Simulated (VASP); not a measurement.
## A series of single points on VSe

System: VSe (P6₃/mmc, 4 atoms in the cell).
Method: Kohn-Sham DFT of a periodic cell, PBE, VASP PAW PBE potentials, recommended, spin-polarised (VASP 6.6.1).

The 7 runs differ only in the geometry, by an even scaling of the cell at fixed fractional positions. The structure derives from an entry of the Crystallography Open Database.

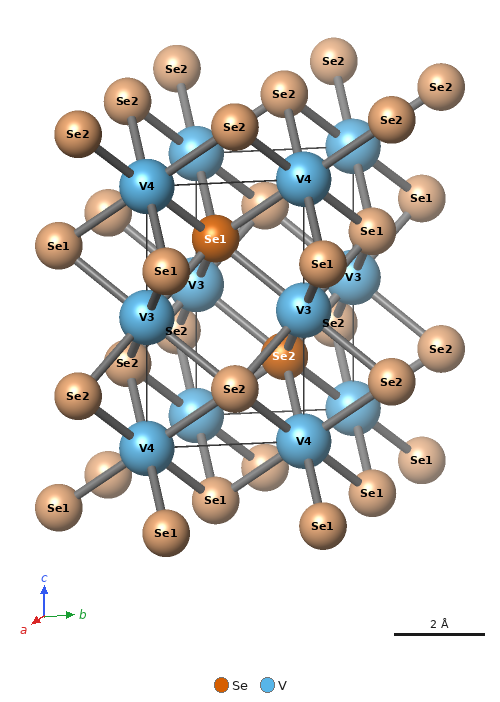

Figure 1. The structure of run 4 (ball-and-stick view of the cell of the calculation, seen slightly off an axis; neighbours outside the cell are drawn fainter; atoms are numbered from 1 in the order of the input).

**INCAR of run 4**
```
ALGO = Normal
EDIFF = 1E-7
ENCUT = 520
GGA = PE
ISIF = 2
ISMEAR = -1
ISPIN = 2
LASPH = True
LCHARG = False
LMAXMIX = 4
LORBIT = 11
LREAL = False
LWAVE = False
MAGMOM = 0 0 2 2
NBANDS = 31
NELM = 100
PREC = Accurate
SIGMA = 0.05
```

**KPOINTS of run 4**
```
k-points
0
Gamma
  9 9 5
```

**POSCAR of run 4**
```
VSe
1.0
    3.5820000000      0.0000000000      0.0000000000
   -1.7910000000      3.1021029964      0.0000000000
    0.0000000000      0.0000000000      5.9920000000
Se V
2 2
Direct
    0.6666666667      0.3333333333      0.7500000000
    0.3333333333      0.6666666667      0.2500000000
    0.0000000000      0.0000000000      0.5000000000
    0.0000000000      0.0000000000      0.0000000000
```

Command:
```bash
cat potpaw_PBE.64/Se/POTCAR potpaw_PBE.64/V_sv/POTCAR > POTCAR
mpirun -np 1 vasp_std > vasp.out
```

Run 5 has the same physical settings and fractional positions; its lattice vectors (Å) are:
```
   3.605723    0.000000    0.000000
  -1.802861    3.122647    0.000000
   0.000000    0.000000    6.031683
```

**Results, with one run withheld**

| run | volume per atom (Å³) | free energy per atom, from the lowest run given (meV) | pressure (GPa) |
| --- | --- | --- | --- |
| 1 | 15.647 | 68.99 | 10.97 |
| 2 | 15.980 | 48.57 | 8.77 |
| 3 | 16.312 | 31.99 | 7.25 |
| 4 | 16.645 | 18.27 | 5.76 |
| 5 | 16.978 | ? | ? |
| 6 | 17.311 | 2.29 | 1.93 |
| 7 | 17.644 | 0.00 | 0.27 |

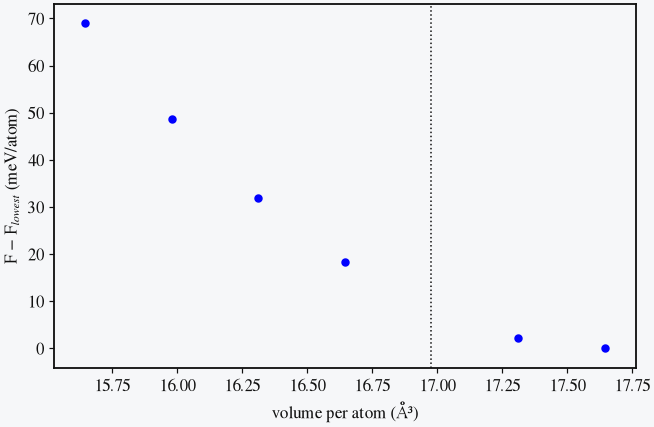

Figure 2. Free energy per atom of the runs given; the dotted line marks run 5.

Estimate the energy of run 5 from the others.

A cubic polynomial in V^(−2/3) (the Birch–Murnaghan form), fitted to the 6 runs given, misses them by at most 0.18 meV per atom. With x = V^(−2/3) − 0.15389 Å⁻², it reads F = 21.243 + 6096.9 x + 3.7452e+05 x² − 9.1696e+06 x³ (meV per atom). At run 5 it gives 8.45 meV per atom, and the run itself gives 8.26. The slope of the fit gives a pressure −dF/dV of 3.85 GPa there, and the run prints 3.80 GPa. The fit has no minimum inside this range.

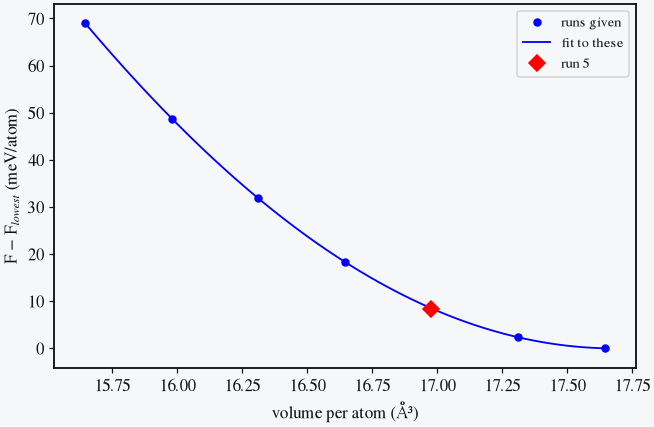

Figure 3. The fit and the withheld run.

**OSZICAR and lines of OUTCAR (run 5)**
```
N       E                     dE             d eps       ncg     rms          rms(c)
DAV:   1     0.405803141022E+03    0.40580E+03   -0.19960E+04  4584   0.126E+03
DAV:   2    -0.807206428912E+01   -0.41388E+03   -0.39887E+03  4695   0.391E+02
DAV:   3    -0.284347536077E+02   -0.20363E+02   -0.19930E+02  5304   0.894E+01
DAV:   4    -0.287310634999E+02   -0.29631E+00   -0.29570E+00  5012   0.108E+01
DAV:   5    -0.287335968389E+02   -0.25333E-02   -0.25324E-02  5340   0.112E+00    0.218E+01
DAV:   6    -0.271353622150E+02    0.15982E+01   -0.14226E+01  4855   0.305E+01    0.919E+00
DAV:   7    -0.268672035965E+02    0.26816E+00   -0.28791E+00  4677   0.156E+01    0.578E+00
DAV:   8    -0.268937660514E+02   -0.26562E-01   -0.29249E-01  5120   0.279E+00    0.195E+00
DAV:   9    -0.269165710112E+02   -0.22805E-01   -0.22340E-02  4916   0.985E-01    0.546E-01
DAV:  10    -0.269232289033E+02   -0.66579E-02   -0.26271E-02  4872   0.852E-01    0.349E-01
DAV:  11    -0.269240120509E+02   -0.78315E-03   -0.13271E-03  5021   0.252E-01    0.863E-02
DAV:  12    -0.269240300247E+02   -0.17974E-04   -0.26105E-04  5278   0.967E-02    0.465E-02
DAV:  13    -0.269240386249E+02   -0.86002E-05   -0.17543E-05  5118   0.282E-02    0.316E-02
DAV:  14    -0.269240447265E+02   -0.61016E-05   -0.79411E-06  4948   0.198E-02    0.969E-03
DAV:  15    -0.269240438407E+02    0.88586E-06   -0.26604E-06  5016   0.126E-02    0.389E-03
DAV:  16    -0.269240438106E+02    0.30121E-07   -0.39451E-07  4071   0.385E-03
   1 F= -.26924044E+02 E0= -.26910062E+02  d E =-.279644E-01  mag=     4.3653
[... from OUTCAR:]
  free energy    TOTEN  =       -26.92404381 eV
  energy without entropy =      -26.89607945  energy(sigma->0) =      -26.91006163
 E-fermi :   8.3316     XC(G=0): -11.2989     alpha+bet :-13.7366
  free  energy   TOTEN  =       -26.9240438106 eV
  energy  without entropy=      -26.8960794468  energy(sigma->0) =      -26.91006163
```

Wall times with 4 atoms in the input: PBE single point, 2.2 min; PBE equation of state (6 runs), 2.6 to 4 min each. They ran on one MPI rank of Intel Xeon Platinum 8488C (Sapphire Rapids). This isn't a like-for-like benchmark. The hosts were shared, so the times are rough.
